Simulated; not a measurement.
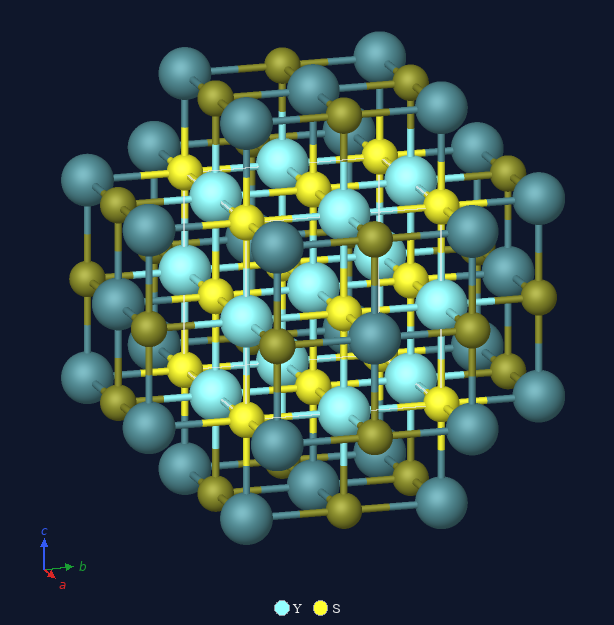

A ball-and-stick rendering, viewed slightly off an axis. The edges of the conventional unit cell are marked. Neighbours across the faces are drawn wherever a bond reaches them, in fainter colours.

Chemical formula YS. Symmetry: Fm-3m (No. 225), face-centred cubic lattice. Prototype: rock salt (NaCl type). It has 8 atoms to the cell (4 Y, 4 S). The neighbours of Y are six S in an octahedral arrangement. S is coordinated by six Y in an octahedral arrangement. The bonds build a three-dimensional framework.

Origin of the cell: a structure listed in the Materials Project. Earlier steps of the study may have refined or changed the cell and positions. A calculation with the program used it as input.

At this level of theory the cell isn't at rest (stretched, at -6 GPa), so its distances can differ from those at equilibrium, the more so the softer the solid.

Timing: the run behind this (2 atoms in its input) took 12 s of wall time on one thread (processor not recorded). The program was a development build.
